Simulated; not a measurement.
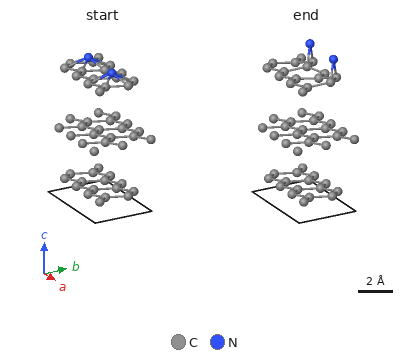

The structure of a slab of composition C$_{24}$N (cut from the P6_3/mmc phase) before (left) and after (right) a constrained relaxation, at one scale.

The picture is a ball-and-stick view of the 2 × 1 repeat of the cell, outlined in the plane, without the vacuum (origin shifted), seen slightly off an axis.

Case: N put near a hollow C-C site. The slab is the (0 0 1) face of C with N on it. 8 atoms are held fixed.

The calculation used DFT PBE+D3(BJ), scalar-relativistic, plane waves, PAW.

Input
```yaml
crystal:
  lattice:
    - [4.9299593294, 0.0, 0.0]
    - [-2.4649796647, 4.2694700189, 0.0]
    - [0.0, 0.0, 25.7384327567]
  atoms:
    - { symbol: C, position: [0.0, 0.0, 0.3302454472] }
    - { symbol: C, position: [0.0, 0.5, 0.3302454472] }
    - { symbol: C, position: [0.5, 0.0, 0.3302454472] }
    - { symbol: C, position: [0.5, 0.5, 0.3302454472] }
    - { symbol: C, position: [0.1666666667, 0.3333333333, 0.330245438] }
    - { symbol: C, position: [0.1666666667, 0.8333333333, 0.330245438] }
    - { symbol: C, position: [0.6666666667, 0.3333333333, 0.330245438] }
    - { symbol: C, position: [0.6666666667, 0.8333333333, 0.330245438] }
    - { symbol: C, position: [0.0, 0.0, 0.4611476001] }
    - { symbol: C, position: [0.0, 0.5, 0.4611476001] }
    - { symbol: C, position: [0.5, 0.0, 0.4611476001] }
    - { symbol: C, position: [0.5, 0.5, 0.4611476001] }
    - { symbol: C, position: [0.3333333333, 0.1666666667, 0.4611475909] }
    - { symbol: C, position: [0.3333333333, 0.6666666667, 0.4611475909] }
    - { symbol: C, position: [0.8333333333, 0.1666666667, 0.4611475909] }
    - { symbol: C, position: [0.8333333333, 0.6666666667, 0.4611475909] }
    - { symbol: C, position: [0.0, 0.0, 0.592049753] }
    - { symbol: C, position: [0.0, 0.5, 0.592049753] }
    - { symbol: C, position: [0.5, 0.0, 0.592049753] }
    - { symbol: C, position: [0.5, 0.5, 0.592049753] }
    - { symbol: C, position: [0.1666666667, 0.3333333333, 0.5920497439] }
    - { symbol: C, position: [0.1666666667, 0.8333333333, 0.5920497439] }
    - { symbol: C, position: [0.6666666667, 0.3333333333, 0.5920497439] }
    - { symbol: C, position: [0.6666666667, 0.8333333333, 0.5920497439] }
    - { symbol: "N", position: [0.3496026885, 0.6748644055, 0.6145841476] }
basis:
  ecutwfc: 420
kpoints:
  mp_grid: { grid: [6, 6, 1] }
hamiltonian:
  xc: pbe
  dispersion: d3bj
scf:
  occupations: { method: gaussian, width: 0.1 }
output:
  forces: true
  eigenvalues: true
  write_density: true
  write_potential: true
  elf: true
  volumetric_format: npy
relax:
  adjacent_minimum: "off"
  f_tol: 0.02
  max_steps: 70
  constraints: [{ sites: [0, 1, 2, 3, 4, 5, 6, 7] }]
efield:
  axis: 3
  dipole_correction: true
  ramp_width: 0.04
```

Run as
```bash
dft run input.yaml --threads 4 --pin off --max-ram 10240MiB --backend cpu --events-out ev --progress --plain --runs-dir out
```

Question: Describe what moved and what it gained.

Answer: The atom that moves furthest is N25 (1.40 Å at 51° to the normal (+c side)). By element the largest moves are N 1.40 Å, C 0.25 Å. The cell stays as it was. Near-neighbour distances that change, for instance: C21–N25 1.570 → 2.947 Å, C18–N25 1.601 → 2.948 Å, C20–N25 1.506 → 2.419 Å, C22–N25 1.570 → 2.421 Å. Bonds break, among them: C18–N25 (1.60 → 2.95 Å), C21–N25 (1.57 → 2.95 Å). Among the angles between lasting bonds that change: C20–C24–N25 62.7° → 112.8°, C22–C19–N25 64.8° → 112.9°, C23–C19–N25 157.2° → 113.0°. Over 14 geometry steps the energy falls by 12.634 eV per cell of the calculation. The largest force component goes from 20 to 0.0076 eV/Å.

Limits of the set-up: the cell has an odd number of electrons but was run without spin polarisation; the periodic images lie only 4.9 Å apart, so the values are limited by the cell's size.

Time and hardware: the PBE+D3(BJ) relaxation behind this (25 atoms in its input) needed 3.5 min (wall time) on 4 threads of Intel Xeon 6975P-C (Granite Rapids), with a peak memory of 1.6 GiB. The host was shared with other jobs. The program was a development build.
